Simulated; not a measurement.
Ti₂AlN (space group P6_3/mmc, No. 194): the geometry relaxed with the program, DFT PBE, scalar-relativistic, plane waves, PAW.

Space group P6_3/mmc (No. 194). a = 2.994 Å, b = 2.994 Å, c = 13.638 Å, α = 90.00°, β = 90.00°, γ = 120.00°
```tsv
atom	site	symmetry	x	y	z
Ti	4f	3m.	0.3333	0.6667	0.0852
Al	2d	-6m2	0.3333	0.6667	0.7500
N	2a	-3m.	0.0000	0.0000	0.0000
```

Describe the stacking along c, with columns A (0, 0), B (1/3, 2/3), C (2/3, 1/3) of the hexagonal mesh.

N(A) – Ti(B) – Al(C) – Ti(B) – N(A) – Ti(C) – Al(B) – Ti(C) (eight layers in 13.64 Å).

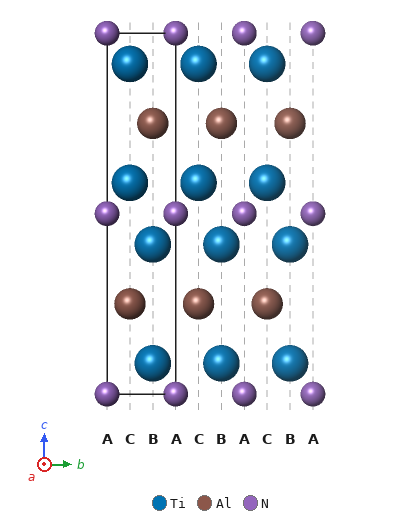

Projection along an edge of the hexagonal mesh, stacking direction c upwards. The dashed lines mark the three columns A (0, 0), B (1/3, 2/3) and C (2/3, 1/3). The sequence starts with the first layer at or above the cell's origin.

The PBE cell relaxation behind this (8 atoms in its input) took 81 s (wall time) on one thread of Intel Xeon Platinum 8375C (Ice Lake). The host was shared, so the time is rough. The program was a development build.
